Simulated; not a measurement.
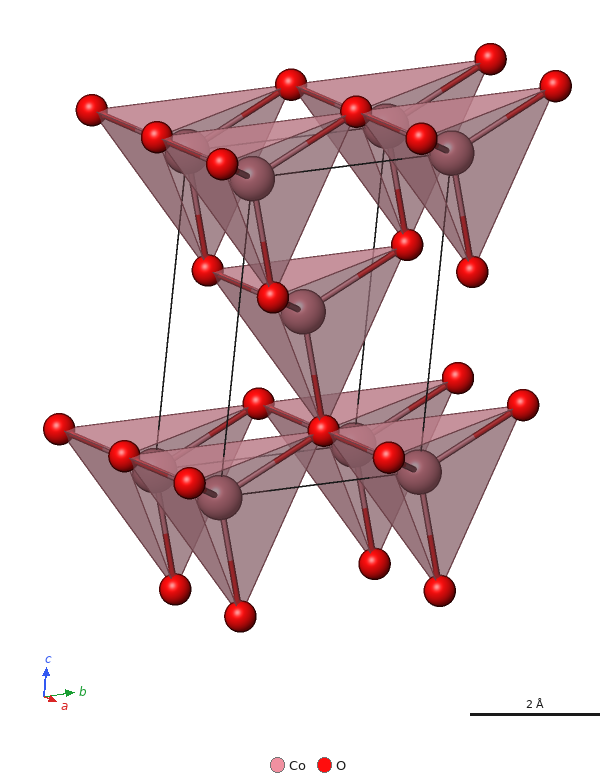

**Figure 1.** The structure as given in the input (polyhedral view of the cell of the calculation, seen slightly off an axis; polyhedra are completed across the faces of the cell).

**CoO: single-point calculation (part 1 of 2)**

System: CoO (4 atoms in the cell).
Method: DFT PBE+U, scalar-relativistic, plane waves, PAW, Ueff = 3.32 eV on Co d, spin-polarised.

The structure derives from a Materials Project entry. Figures and captions count atoms from 1; the log counts them from 0 in places.

**What the program printed**
```
Warning: crystal.symmetry: narrowed to the stabiliser of the k-point mesh — unitary ops 6 → 2; excluded 4 operations that carry a point of the 12×12×10 mesh (shift [0, 0, 0]) off the mesh (the run samples exactly the mesh kpoints.mp_grid names, as under crystal.symmetry.detect: false, and its converged state has the mesh's symmetry, not the crystal's; ε∞, the Born charges and the force constants of a linear response (`dielectric:` by the response, `phonons.method: dfpt`) are averaged over those of the crystal's operations that the state keeps within a tolerance, where `mesh_tensors`, `unaveraged_element` or `gamma_mean_max_change_ev_ang2` stands beside them; a row that `dielectric.field_direction` solves alone is averaged likewise, with nothing beside; a Γ-centred mesh of equal divisions is mapped onto itself by every operation and keeps the whole group, as does a half-shifted one under kpoints.further_shifts: images)
Co: projections on atomic orbitals take those of the free atom [Ne] 3s2 3p6 3d7 4s2, of charge +0.00 (hamiltonian.pseudopotentials.projection_atoms); the dataset's partial waves leave at most 1.4e-6 of an orbital's norm unspanned inside its sphere
O: projections on atomic orbitals take those of the free atom [He] 2s2 2p4, of charge +0.00 (hamiltonian.pseudopotentials.projection_atoms); the dataset's partial waves leave at most 1.9e-8 of an orbital's norm unspanned inside its sphere
Engine: dft, aarch64-unknown-linux-gnu
Pseudopotentials: kind: paw
Pseudopotential: Co, paw, valence charge 17, recommended cutoff 420 eV (normal), Co.paw
Pseudopotential: O, paw, valence charge 6, recommended cutoff 420 eV (normal), O.paw
Functional definition: PBE
  parameter kappa = 0.804
  parameter beta = 0.06672455060314922
  exchange = pbe_x(kappa = kappa, mu = beta*pi^2/3)
  correlation = pbe_c(beta = beta)
Crystal: 4 atoms, lattice volume = 45.646 Å³
Basis set: ecut = 500 eV, 1141 PW (Γ), exchange–correlation on 48×48×80 points (8 copies of the dense FFT grid, shifted against one another)
Bands: 32, of which v1, the nominal top of the filled ones, is band 23 counted from 1 (22 counted from 0)
Symmetry: 2 space group operations
k-points: 398 of 1440 (time reversal used)
Non-local potential: Co, projectors of the file, l = 0: 3, l = 1: 2, l = 2: 3, l = 3: 1
Non-local potential: O, projectors of the file, l = 0: 2, l = 1: 2, l = 2: 1
PAW form: soft (Blöchl's): semilocal exchange-correlation on the pseudo side does not see the compensation charge
PAW one-centre angular grid: Co, 590 points (default); XC on 64 Gauss nodes
PAW one-centre angular grid: O, 110 points (default); XC on 64 Gauss nodes
Initial density: superposition of atomic densities (chi_scale 0.1, normalization cell, long waves kept (reshape's long-wave potential 0.00 eV rms))
Starting moments: Σ|m| = 6 μB on 2 of 4 sites
Initial wavefunctions: pseudopotential atomic-orbital guess
Functional: x = pbe(κ = 0.804, μ = 0.2195149727645171), c = pbe(β = 0.06672455060314922)
SCF iter   1: F=—  HF=-11383.912892 eV  |F-HF|=—  |Δ(HF+E_count)|=         —  Δρ=1.87e-1 (↑1.87e-1 ↓1.87e-1)  dr2=3.58e1  dr2_m=4.13e0  M=-0.002 μB ∫|m|=3.774 μB  β_m=0.30  ethr=3.10e-3  ⟨swp⟩=5.3  Hψ=98301  notcnv=0  defer=5
preconditioner: auto → Kerker (q_TF=auto, 2.732 Å⁻¹)  [metal: Δε(μ)=0.002 eV  Ē_g=12.840 eV  σ=0.050 eV  W_gap=0.02  n_scr=16 (ndim 8)  ℏωp=30.1 eV  f_vac=0.000  D(μ)=4.81/eV (n_scr^D=60)]
spin=Collinear: Kerker preconditioning applied to the charge; magnetization (m = ρ↑ − ρ↓) channel mixes plain (no charge-response kernel on spin).
SCF iter   2: F=—  HF=-11380.767808 eV  |F-HF|=—  |Δ(HF+E_count)|=    3.15e0  Δρ=5.04e-2 (↑5.03e-2 ↓5.04e-2)  dr2=1.47e0  dr2_m=3.30e-1  M=0.000 μB ∫|m|=5.262 μB  β_m=1.00  ethr=3.10e-3  ⟨swp⟩=3.1  Hψ=58655  notcnv=0  defer=2900
preconditioner: auto → none  [insulator: Δε(μ)=0.103 eV  Ē_g=12.548 eV  σ=0.050 eV  W_gap=0.85  n_scr=16 (ndim 8)  ℏωp=30.1 eV  f_vac=0.000  D(μ)=0.35/eV (n_scr^D=0)  ε∞_Penn≈6.8]
SCF iter   3: F=—  HF=-11381.334145 eV  |F-HF|=—  |Δ(HF+E_count)|=   5.66e-1  Δρ=2.95e-2 (↑2.95e-2 ↓2.95e-2)  dr2=4.71e-1  dr2_m=1.89e-2  M=0.000 μB ∫|m|=5.294 μB  β_m=1.00  ethr=3.10e-3  ⟨swp⟩=3.0  Hψ=53838  notcnv=0  defer=2992
SCF iter   4: F=—  HF=-11382.031595 eV  |F-HF|=—  |Δ(HF+E_count)|=   6.97e-1  Δρ=1.22e-2 (↑1.21e-2 ↓1.22e-2)  dr2=5.23e-2  dr2_m=4.25e-3  M=0.000 μB ∫|m|=5.343 μB  β_m=1.00  ethr=1.02e-3  ⟨swp⟩=2.8  Hψ=39272  notcnv=0  defer=2992
SCF iter   5: F=—  HF=-11382.544403 eV  |F-HF|=—  |Δ(HF+E_count)|=   5.13e-1  Δρ=9.93e-3 (↑9.93e-3 ↓9.37e-3)  dr2=7.90e-2  dr2_m=7.85e-3  M=0.000 μB ∫|m|=5.416 μB  β_m=1.00  ethr=1.14e-4  ⟨swp⟩=2.0  Hψ=53565  notcnv=0  defer=3001
SCF iter   6: F=—  HF=-11382.823717 eV  |F-HF|=—  |Δ(HF+E_count)|=   2.79e-1  Δρ=7.77e-3 (↑7.68e-3 ↓7.77e-3)  dr2=7.46e-2  dr2_m=1.35e-3  M=0.000 μB ∫|m|=5.444 μB  β_m=1.00  ethr=1.14e-4  ⟨swp⟩=2.2  Hψ=28585  notcnv=0  defer=3001
SCF iter   7: F=—  HF=-11382.978431 eV  |F-HF|=—  |Δ(HF+E_count)|=   1.55e-1  Δρ=6.71e-3 (↑6.71e-3 ↓6.58e-3)  dr2=5.75e-2  dr2_m=4.64e-4  M=0.000 μB ∫|m|=5.460 μB  β_m=0.30  ethr=1.14e-4  ⟨swp⟩=1.3  Hψ=29244  notcnv=0  defer=2993
Mixer restart at iter 7: flushing history
spin-set hold released at iteration 7 (site moments contracting): the magnetisation degrees of freedom join the quasi-Newton model from the next iteration; the mixer history was flushed
SCF iter   8: F=—  HF=-11383.057999 eV  |F-HF|=—  |Δ(HF+E_count)|=   7.96e-2  Δρ=2.88e-3 (↑2.85e-3 ↓2.88e-3)  dr2=3.33e-3  dr2_m=1.52e-4  M=0.000 μB ∫|m|=5.453 μB  β_m=0.47  ethr=1.14e-4  ⟨swp⟩=2.1  Hψ=38048  notcnv=0  defer=2984
SCF iter   9: F=—  HF=-11383.151836 eV  |F-HF|=—  |Δ(HF+E_count)|=   9.38e-2  Δρ=8.12e-3 (↑8.12e-3 ↓7.57e-3)  dr2=7.60e-2  dr2_m=2.56e-3  M=0.000 μB ∫|m|=5.495 μB  β_m=0.47  ethr=7.24e-6  ⟨swp⟩=2.1  Hψ=48571  notcnv=0  defer=2986
SCF iter  10: F=—  HF=-11383.153954 eV  |F-HF|=—  |Δ(HF+E_count)|=   2.12e-3  Δρ=1.57e-3 (↑1.22e-3 ↓1.57e-3)  dr2=2.09e-4  dr2_m=7.62e-4  M=0.000 μB ∫|m|=5.490 μB  β_m=0.73  ethr=7.24e-6  ⟨swp⟩=2.6  Hψ=52528  notcnv=0  defer=2995
SCF iter  11: F=—  HF=-11383.154646 eV  |F-HF|=—  |Δ(HF+E_count)|=   6.92e-4  Δρ=1.32e-3 (↑1.32e-3 ↓1.03e-3)  dr2=1.70e-3  dr2_m=5.33e-5  M=0.000 μB ∫|m|=5.490 μB  β_m=0.73  ethr=4.55e-7  ⟨swp⟩=2.0  Hψ=47382  notcnv=0  defer=2987
SCF iter  12: F=—  HF=-11383.154494 eV  |F-HF|=—  |Δ(HF+E_count)|=   1.52e-4  Δρ=8.67e-4 (↑8.67e-4 ↓7.97e-4)  dr2=9.05e-4  dr2_m=1.66e-5  M=0.000 μB ∫|m|=5.491 μB  β_m=0.51  ethr=4.55e-7  ⟨swp⟩=2.0  Hψ=44430  notcnv=0  defer=2987
SCF iter  13: F=—  HF=-11383.154315 eV  |F-HF|=—  |Δ(HF+E_count)|=   1.79e-4  Δρ=2.00e-4 (↑2.00e-4 ↓1.76e-4)  dr2=2.98e-5  dr2_m=4.56e-6  M=0.000 μB ∫|m|=5.491 μB  β_m=0.76  ethr=4.55e-7  ⟨swp⟩=2.0  Hψ=40735  notcnv=0  defer=2987
SCF iter  14: F=—  HF=-11383.154321 eV  |F-HF|=—  |Δ(HF+E_count)|=   6.49e-6  Δρ=1.01e-4 (↑1.01e-4 ↓8.78e-5)  dr2=2.92e-6  dr2_m=1.96e-6  M=0.000 μB ∫|m|=5.491 μB  β_m=0.88  ethr=6.47e-8  ⟨swp⟩=2.4  Hψ=33637  notcnv=0  defer=2987
SCF iter  15: F=—  HF=-11383.154333 eV  |F-HF|=—  |Δ(HF+E_count)|=   1.21e-5  Δρ=8.57e-5 (↑8.57e-5 ↓6.50e-5)  dr2=9.04e-6  dr2_m=2.11e-7  M=0.000 μB ∫|m|=5.491 μB  β_m=0.68  ethr=6.36e-9  ⟨swp⟩=2.0  Hψ=40791  notcnv=0  defer=2987
SCF iter  16: F=—  HF=-11383.154332 eV  |F-HF|=—  |Δ(HF+E_count)|=   1.37e-6  Δρ=4.34e-5 (↑1.42e-5 ↓4.34e-5)  dr2=1.17e-6  dr2_m=1.76e-7  M=0.000 μB ∫|m|=5.491 μB  β_m=0.64  ethr=6.36e-9  ⟨swp⟩=2.0  Hψ=34423  notcnv=0  defer=2987
iter 17 met the thresholds in force, and the SCF goes on: an eigenvalue changes by 0.52 meV, over its tolerance of 0.50 meV (output.eigenvalues, Limitations)
SCF iter  17: F=-11383.154332 eV  HF=-11383.154332 eV  |F-HF|=3.22e-8  |Δ(HF+E_count)|=   2.64e-8  Δρ=1.30e-5 (↑8.96e-6 ↓1.30e-5)  dr2=5.40e-8  dr2_m=3.90e-8  M=0.000 μB ∫|m|=5.491 μB  β_m=0.65  ethr=2.17e-10  ⟨swp⟩=9.0  Hψ=131157  notcnv=0
iter 18 met the thresholds in force, and the SCF goes on: an eigenvalue changes by 0.10 meV, over its tolerance of 0.06 meV (output.eigenvalues, Limitations)
SCF iter  18: F=-11383.154332 eV  HF=-11383.154332 eV  |F-HF|=3.64e-9  |Δ(HF+E_count)|=   1.46e-8  Δρ=4.99e-6 (↑2.89e-6 ↓4.99e-6)  dr2=7.24e-9  dr2_m=5.62e-9  M=0.000 μB ∫|m|=5.492 μB  β_m=1.00  ethr=1.17e-10  ⟨swp⟩=2.1  Hψ=83945  notcnv=0
Mixer restart at iter 18: flushing history
SCF iter  19: F=-11383.154332 eV  HF=-11383.154332 eV  |F-HF|=3.90e-8  |Δ(HF+E_count)|=   1.16e-8  Δρ=5.91e-6 (↑5.91e-6 ↓3.93e-6)  dr2=4.17e-8  dr2_m=6.51e-10  M=0.000 μB ∫|m|=5.492 μB  ethr=1.57e-11  ⟨swp⟩=2.0  Hψ=78887  notcnv=0
SCF 1 converged in 19 iterations: F = -11383.154332 eV  dr2 = 4.17e-8
  greatest PAW one-centre occupation: 1.004 electrons in one spin orbital (limit 2), on the Co atom at site 0 (counted from 0), in its partial waves of l = 1
Symmetry: 1 space group operations
k-points: 724 of 1440 (time reversal used)
Initial density: read from a saved state, or passed on in memory by an earlier SCF of this step, an earlier step, the calling program or the single point that the run made first
Starting moments: Σ|m| = 6 μB on 2 of 4 sites; this step starts from the density that it was given
Initial wavefunctions: those read from a saved state, or passed on in memory by an earlier step or the calling program
iter 1 solved again at ethr=9.07e-11 eV; its pass at ethr=2.17e-6 eV (dr2=4.17e-8 eV) is discarded
```

The run behind this (4 atoms in its input) took 8 min on 2 threads of Arm Neoverse N1, with a peak memory of 2.4 GiB. The command was `dft run input.yaml --threads 2 --pin off --max-ram 4096MiB --backend cpu --events-out ev --progress --plain --runs-dir out`. The host was shared with other jobs. The program was a development build.
